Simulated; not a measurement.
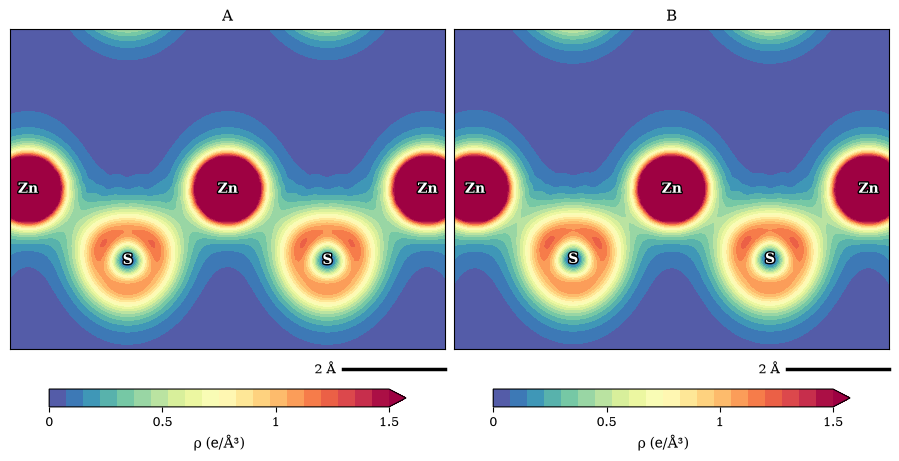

ZnS. The valence pseudo-density of two cells that differ in size, on the (011̄) plane of each (indices in the axes of the calculation cell), at one length scale and on one colour scale: A has 21.3 Å³ an atom and B 20.4.

Space group I-4m2.

Theory: DFT PBE, scalar-relativistic, plane waves, PAW.

In a PAW calculation such maps are meaningful between the atoms, not at the nuclei.

The larger cell:

```
Zn S
1.0
     0.00000    2.78579    2.74522
     2.78579    0.00000    2.74522
     2.78579    2.78579    0.00000
Zn S
1 1
Direct
  0.00000 0.00000 0.00000
  0.75000 0.75000 0.75000
```

The smaller cell: a = 3.854 Å, b = 3.854 Å, c = 3.882 Å, α = 59.75°, β = 59.75°, γ = 60.49°.

> What does the compression do to the bonding and the properties?

From the larger cell to the smaller, the shortest Zn–S contact goes from 2.40 to 2.37 Å, and the density at its midpoint from 0.46 to 0.49 e/Å³; the pressure goes from −3.4 to −0.7 GPa; the Kohn–Sham gap goes from 1.8 eV to 1.9 eV.

Of two timed runs behind this (PBE single point; inputs of 2 atoms), the shorter needed 7.6 s of wall time and the longer 7.8 s, on one thread of Arm Neoverse V1. The hosts were shared with other jobs. The program was a development build.
